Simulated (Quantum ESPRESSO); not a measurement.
Relaxation of cell and atoms of TiNi (part 2 of 2)

The same run, continued: TiNi (Pm-3m, 2 atoms in the cell); Kohn-Sham DFT of a periodic cell, PBEsol, DFT+U, GBRV 1.5 PBEsol, spin-polarised (Quantum ESPRESSO 7.5); cutoff 612.26 eV, 6×6×6 k-mesh, fermi-dirac of 0.05 eV, collinear spins. The structure derives from a Materials Project entry. The run did not end well.

Geometry of the input (Å; fractional positions):
```
2.9881  0.0000  0.0000
0.0000  2.9881  0.0000
0.0000  0.0000  2.9881
Ni 0.0000  0.0000  0.0000
Ti 0.5000  0.5000  0.5000
```

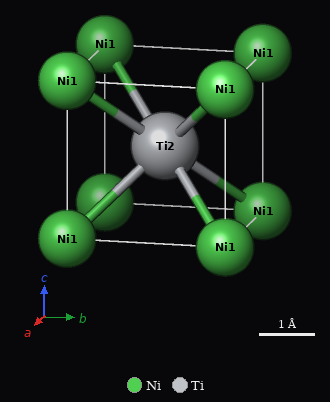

Fig. 1: The input geometry (ball-and-stick view of the cell of the calculation, seen slightly off an axis; atoms are numbered from 1 in the order of the input). An atom can appear more than once, as a periodic image.

**The program's output, continued**
```
     =================== HUBBARD OCCUPATIONS ===================
     ------------------------ ATOM    1 ------------------------
     Tr[ns(  1)] (up, down, total) =   0.66840  0.37090  1.03930
     Atomic magnetic moment for atom   1 =   0.29750
     SPIN  1
     eigenvalues:
       0.108  0.108  0.151  0.151  0.151
     eigenvectors (columns):
      -0.456 -0.890 -0.000  0.000  0.000
       0.000 -0.000  0.252 -0.924 -0.287
       0.000 -0.000  0.616 -0.075  0.784
      -0.890  0.456  0.000 -0.000 -0.000
      -0.000  0.000 -0.747 -0.374  0.550
     occupation matrix ns (before diag.):
       0.108 -0.000 -0.000 -0.000  0.000
      -0.000  0.151 -0.000  0.000  0.000
      -0.000 -0.000  0.151  0.000  0.000
      -0.000  0.000  0.000  0.108 -0.000
       0.000  0.000  0.000 -0.000  0.151
     SPIN  2
     eigenvalues:
       0.057  0.057  0.086  0.086  0.086
     eigenvectors (columns):
       0.016 -1.000 -0.000 -0.000 -0.000
       0.000 -0.000  0.207 -0.009  0.978
       0.000 -0.000  0.650 -0.746 -0.144
      -1.000 -0.016  0.000  0.000  0.000
      -0.000  0.000 -0.731 -0.666  0.149
     occupation matrix ns (before diag.):
       0.057 -0.000 -0.000 -0.000  0.000
      -0.000  0.086 -0.000  0.000  0.000
      -0.000 -0.000  0.086  0.000  0.000
      -0.000  0.000  0.000  0.057 -0.000
       0.000  0.000  0.000 -0.000  0.086
     ------------------------ ATOM    2 ------------------------
     Tr[ns(  2)] (up, down, total) =   3.92634  2.74479  6.67112
     Atomic magnetic moment for atom   2 =   1.18155
     SPIN  1
     eigenvalues:
       0.711  0.711  0.711  0.897  0.897
     eigenvectors (columns):
      -0.000 -0.000 -0.000 -0.056 -0.998
      -0.224  0.252 -0.941 -0.000  0.000
      -0.637  0.693  0.337 -0.000  0.000
       0.000  0.000  0.000 -0.998  0.056
       0.738  0.675  0.006  0.000 -0.000
     occupation matrix ns (before diag.):
       0.897 -0.000 -0.000  0.000  0.000
      -0.000  0.711 -0.000  0.000  0.000
      -0.000 -0.000  0.711  0.000  0.000
       0.000  0.000  0.000  0.897 -0.000
       0.000  0.000  0.000 -0.000  0.711
     SPIN  2
     eigenvalues:
       0.400  0.400  0.648  0.648  0.648
     eigenvectors (columns):
      -0.165  0.986 -0.000  0.000 -0.000
      -0.000  0.000  0.225  0.188  0.956
      -0.000  0.000  0.670  0.682 -0.292
       0.986  0.165  0.000 -0.000  0.000
       0.000 -0.000 -0.707  0.706  0.028
     occupation matrix ns (before diag.):
       0.400 -0.000 -0.000 -0.000  0.000
      -0.000  0.648 -0.000  0.000  0.000
      -0.000 -0.000  0.648  0.000  0.000
      -0.000  0.000  0.000  0.400 -0.000
       0.000  0.000  0.000 -0.000  0.648

     Number of occupied Hubbard levels =    7.7104

     negative rho (up, down):  2.176E-04 3.144E-04

     total energy              =    -445.26522922 Ry
     estimated scf accuracy    <      59.36707501 Ry

     total magnetization       =     1.83 Bohr mag/cell
     absolute magnetization    =     1.83 Bohr mag/cell

     iteration #  2     ecut=    45.00 Ry     beta= 0.30
     Davidson diagonalization with overlap
     ethr =  1.00E-02,  avg # of iterations =  3.1

     negative rho (up, down):  2.806E-04 3.585E-04

     total energy              =    -461.06306886 Ry
     estimated scf accuracy    <      21.65065648 Ry

     total magnetization       =     0.25 Bohr mag/cell
     absolute magnetization    =     0.26 Bohr mag/cell

     iteration #  3     ecut=    45.00 Ry     beta= 0.30
     Davidson diagonalization with overlap
     ethr =  1.00E-02,  avg # of iterations =  2.0

     negative rho (up, down):  3.399E-04 4.044E-04

     total energy              =    -460.99522383 Ry
     estimated scf accuracy    <       6.32783595 Ry

     total magnetization       =     0.35 Bohr mag/cell
     absolute magnetization    =     0.35 Bohr mag/cell

     iteration #  4     ecut=    45.00 Ry     beta= 0.30
     Davidson diagonalization with overlap
     ethr =  1.00E-02,  avg # of iterations =  1.5

     negative rho (up, down):  3.233E-04 6.966E-04

     total energy              =    -461.57422256 Ry
     estimated scf accuracy    <       0.86507593 Ry

     total magnetization       =     0.96 Bohr mag/cell
     absolute magnetization    =     0.96 Bohr mag/cell

     iteration #  5     ecut=    45.00 Ry     beta= 0.30
     Davidson diagonalization with overlap
     ethr =  2.88E-03,  avg # of iterations =  2.2

     negative rho (up, down):  3.254E-04 6.960E-04

     total energy              =    -461.66836339 Ry
     estimated scf accuracy    <       4.76975882 Ry

     total magnetization       =     0.81 Bohr mag/cell
     absolute magnetization    =     0.81 Bohr mag/cell

     iteration #  6     ecut=    45.00 Ry     beta= 0.30
     Davidson diagonalization with overlap
     ethr =  2.88E-03,  avg # of iterations =  2.0

     negative rho (up, down):  2.315E-04 6.547E-04

     total energy              =    -461.79915682 Ry
     estimated scf accuracy    <       1.06237066 Ry

     total magnetization       =     1.07 Bohr mag/cell
     absolute magnetization    =     1.07 Bohr mag/cell

     iteration #  7     ecut=    45.00 Ry     beta= 0.30
     Davidson diagonalization with overlap
     ethr =  2.88E-03,  avg # of iterations =  1.0

     negative rho (up, down):  2.489E-04 8.855E-04

     total energy              =    -461.65885635 Ry
     estimated scf accuracy    <       0.62284179 Ry

     total magnetization       =     1.07 Bohr mag/cell
     absolute magnetization    =     1.07 Bohr mag/cell

     iteration #  8     ecut=    45.00 Ry     beta= 0.30
     Davidson diagonalization with overlap
     ethr =  2.08E-03,  avg # of iterations =  1.4

     negative rho (up, down):  2.314E-04 8.603E-04

     total energy              =    -461.84153185 Ry
     estimated scf accuracy    <       1.14945202 Ry

     total magnetization       =     1.96 Bohr mag/cell
     absolute magnetization    =     1.98 Bohr mag/cell

     iteration #  9     ecut=    45.00 Ry     beta= 0.30
     Davidson diagonalization with overlap
     ethr =  2.08E-03,  avg # of iterations =  1.0

     negative rho (up, down):  2.298E-04 8.289E-04

     total energy              =    -461.78805025 Ry
     estimated scf accuracy    <       1.13699221 Ry

     total magnetization       =     1.98 Bohr mag/cell
     absolute magnetization    =     2.00 Bohr mag/cell

     iteration # 10     ecut=    45.00 Ry     beta= 0.30
     Davidson diagonalization with overlap
     ethr =  2.08E-03,  avg # of iterations =  1.0

     negative rho (up, down):  2.272E-04 8.347E-04

     total energy              =    -461.81380290 Ry
     estimated scf accuracy    <       0.31001470 Ry

     total magnetization       =     1.33 Bohr mag/cell
     absolute magnetization    =     1.35 Bohr mag/cell

[... 100 further cycles ...]
     iteration #111     ecut=    45.00 Ry     beta= 0.30
     Davidson diagonalization with overlap
     ethr =  1.06E-06,  avg # of iterations =  2.7

     negative rho (up, down):  2.150E-04 8.601E-04

     total energy              =    -461.76852068 Ry
     estimated scf accuracy    <       0.17219640 Ry

     total magnetization       =     0.79 Bohr mag/cell
     absolute magnetization    =     1.76 Bohr mag/cell

     iteration #112     ecut=    45.00 Ry     beta= 0.30
     Davidson diagonalization with overlap
     ethr =  1.06E-06,  avg # of iterations =  2.2

     negative rho (up, down):  2.436E-04 7.831E-04

     total energy              =    -461.75653669 Ry
     estimated scf accuracy    <       0.43773366 Ry

     total magnetization       =     0.22 Bohr mag/cell
     absolute magnetization    =     2.09 Bohr mag/cell

     iteration #113     ecut=    45.00 Ry     beta= 0.30
     Davidson diagonalization with overlap
     ethr =  1.06E-06,  avg # of iterations =  3.4

     negative rho (up, down):  1.952E-04 9.176E-04

     total energy              =    -461.66817125 Ry
     estimated scf accuracy    <       1.84813174 Ry

     total magnetization       =    -0.61 Bohr mag/cell
     absolute magnetization    =     3.06 Bohr mag/cell

     iteration #114     ecut=    45.00 Ry     beta= 0.30
     Davidson diagonalization with overlap
     ethr =  1.06E-06,  avg # of iterations =  3.6

     negative rho (up, down):  1.833E-04 9.480E-04

     total energy              =    -461.77767824 Ry
     estimated scf accuracy    <       0.09424950 Ry

     total magnetization       =     0.91 Bohr mag/cell
     absolute magnetization    =     1.59 Bohr mag/cell

     iteration #115     ecut=    45.00 Ry     beta= 0.30
     Davidson diagonalization with overlap
     ethr =  1.06E-06,  avg # of iterations =  2.5

     negative rho (up, down):  1.632E-04 9.964E-04

     total energy              =    -461.77408316 Ry
     estimated scf accuracy    <       0.02600076 Ry

     total magnetization       =     1.12 Bohr mag/cell
     absolute magnetization    =     1.27 Bohr mag/cell

     iteration #116     ecut=    45.00 Ry     beta= 0.30
     Davidson diagonalization with overlap
     ethr =  1.06E-06,  avg # of iterations =  3.1

     negative rho (up, down):  1.648E-04 9.796E-04

     total energy              =    -461.79014546 Ry
     estimated scf accuracy    <       0.02045147 Ry

     total magnetization       =     1.63 Bohr mag/cell
     absolute magnetization    =     1.64 Bohr mag/cell

     iteration #117     ecut=    45.00 Ry     beta= 0.30
     Davidson diagonalization with overlap
     ethr =  1.06E-06,  avg # of iterations =  2.0

     negative rho (up, down):  1.697E-04 9.627E-04

     total energy              =    -461.78926396 Ry
     estimated scf accuracy    <       0.04028977 Ry

     total magnetization       =     1.80 Bohr mag/cell
     absolute magnetization    =     1.81 Bohr mag/cell

     iteration #118     ecut=    45.00 Ry     beta= 0.30
     Davidson diagonalization with overlap
     ethr =  1.06E-06,  avg # of iterations =  1.1

     negative rho (up, down):  2.187E-04 8.609E-04

     total energy              =    -461.63477902 Ry
     estimated scf accuracy    <       0.03001243 Ry

     total magnetization       =     1.68 Bohr mag/cell
     absolute magnetization    =     1.69 Bohr mag/cell

     iteration #119     ecut=    45.00 Ry     beta= 0.30
     Davidson diagonalization with overlap
     ethr =  1.06E-06,  avg # of iterations =  3.9

     negative rho (up, down):  2.115E-04 8.669E-04

     total energy              =    -461.75924050 Ry
     estimated scf accuracy    <       0.77352666 Ry

     total magnetization       =    -0.20 Bohr mag/cell
     absolute magnetization    =     2.37 Bohr mag/cell

     iteration #120     ecut=    45.00 Ry     beta= 0.30
     Davidson diagonalization with overlap
     ethr =  1.06E-06,  avg # of iterations =  2.5

     negative rho (up, down):  2.069E-04 8.711E-04

     total energy              =    -461.77509039 Ry
     estimated scf accuracy    <       0.22168258 Ry

     total magnetization       =     0.69 Bohr mag/cell
     absolute magnetization    =     1.84 Bohr mag/cell

     End of self-consistent calculation

     convergence NOT achieved after 120 iterations: stopping

=------------------------------------------------------------------------------=
   JOB DONE.
=------------------------------------------------------------------------------=
```

Timing: the PBEsol+U cell relaxation behind this (2 atoms in its input) lasted 76 s of wall time on 2 MPI ranks of Arm Neoverse V2. Launch command: `OMP_NUM_THREADS=1 mpirun -n 2 pw.x -nk 2 -in pw.in > pw.out`. The host was shared with other jobs, which can slow a run.
